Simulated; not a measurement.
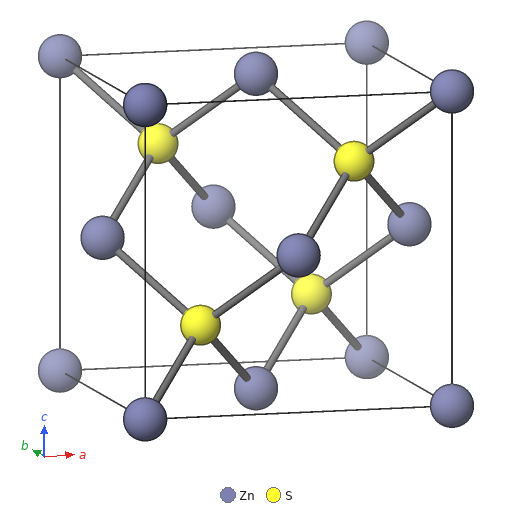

System: ZnS, space group F-43m (No. 216). The picture shows the conventional cell.

The given structure:
```
Zn S
1.0
     0.00000    2.55066    2.55066
     2.55066    0.00000    2.55066
     2.55066    2.55066    0.00000
Zn S
1 1
Direct
  0.00000 0.00000 0.00000
  0.75000 0.75000 0.75000
```

Computed with an electronic-structure code: optical phonons of an insulator on the approach to the zone centre along x, y and z with the field of polar modes, imaginary frequencies are negative; plane waves with PAW datasets. Level: PBEsol, no spin polarisation.

```
    setting     value
wave cutoff    420 eV
     k mesh  10×10×10
occupations     fixed
   pressure    16 GPa
```

Describe the result: the polar optical modes, transverse and longitudinal, approaching the zone centre along x.

The transverse (TO, twofold) lines lie at 355.3 and the longitudinal (LO) ones at 400.1 cm⁻¹, the same along x, y and z by the cubic symmetry.

| at | frequency (cm⁻¹) | degeneracy | dipole strength ((D/Å)²/amu) |
| --- | --- | --- | --- |
| x | 355.3 | 2 | 6.47 |
| x | 400.1 | 1 | 3.24 |

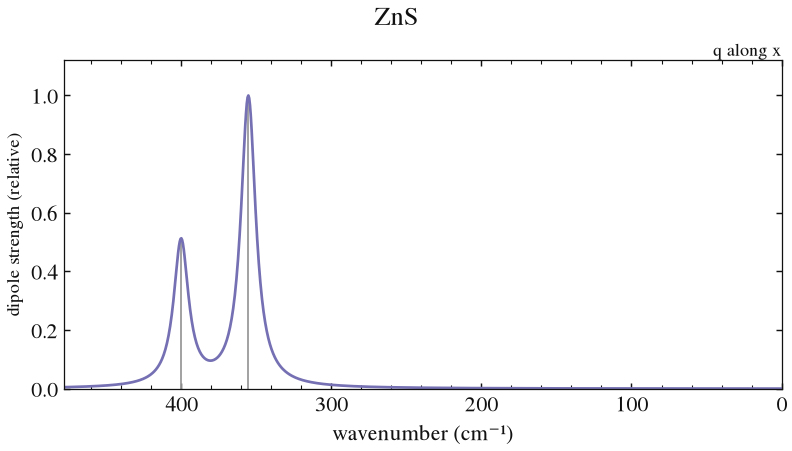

Lines are broadened by Lorentzians of 12 cm⁻¹ full width; the spectrum is scaled to its strongest line.

Time and hardware: the PBEsol phonon run behind this took 2.2 min (wall time) on one thread of Intel Xeon at 2.5 GHz (Skylake/Cascade Lake), with a peak memory of 0.62 GiB. Launch command: `dft run input.yaml --threads 1 --pin off --max-ram 3072MiB --backend cpu --events-out ev --progress --plain --runs-dir out`. The host was shared, and the program was a development build.
